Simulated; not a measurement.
Take the following structure.

```xyz
5
Lattice="3.9998 0.0000 0.0000 0.0000 3.9998 0.0000 0.0000 0.0000 4.0180" Properties=species:S:1:pos:R:3 pbc="T T T"
Ba    0.0000    0.0000    0.0000
Ti    1.9999    1.9999    1.9688
O     1.9999    1.9999    0.0763
O     1.9999    0.0000    2.0773
O     0.0000    1.9999    2.0773
```

Before looking at a picture, describe the arrangement of atoms.

Answer. Chemical formula BaTiO3. The atoms follow space group P4mm (No. 99); the Bravais lattice is primitive tetragonal. Content of the cell: 1 Ba, 1 Ti, 3 O (Z = 1). The Ba atoms are each bonded to twelve O in a cuboctahedral arrangement at 2.79 to 2.88 Å. The Ti atoms are each bonded to six O in a distorted octahedral arrangement at 1.89 to 2.13 Å. O is linked to four Ba and two Ti in a distorted octahedral arrangement (2.79 to 2.88 Å to Ba, 1.89 to 2.13 Å to Ti). The bonds build a three-dimensional framework.

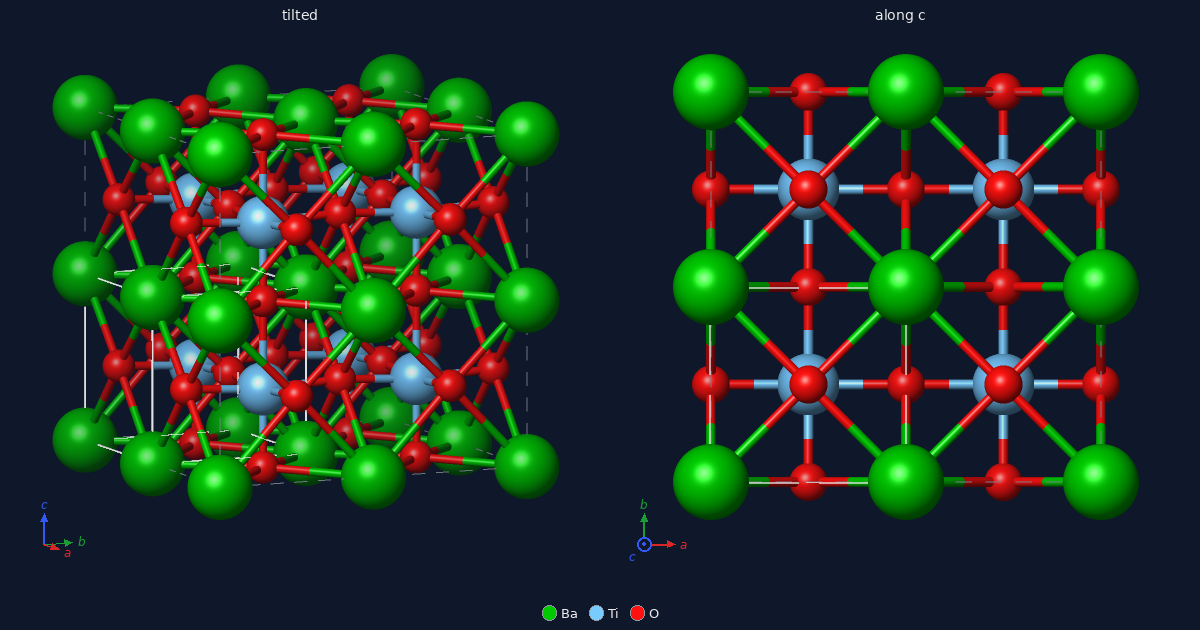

An orthographic ball-and-stick view of the structure, slightly off an axis and along the c axis. The solid frame is a single conventional unit cell within a 2×2×2 block.

Starting structure: a structure as deposited in the Crystallography Open Database. A calculation with the program used it as input.

Cost: the run behind this (5 atoms in its input) took 23 s (wall time) on 2 threads (processor not recorded). The program was a development build.
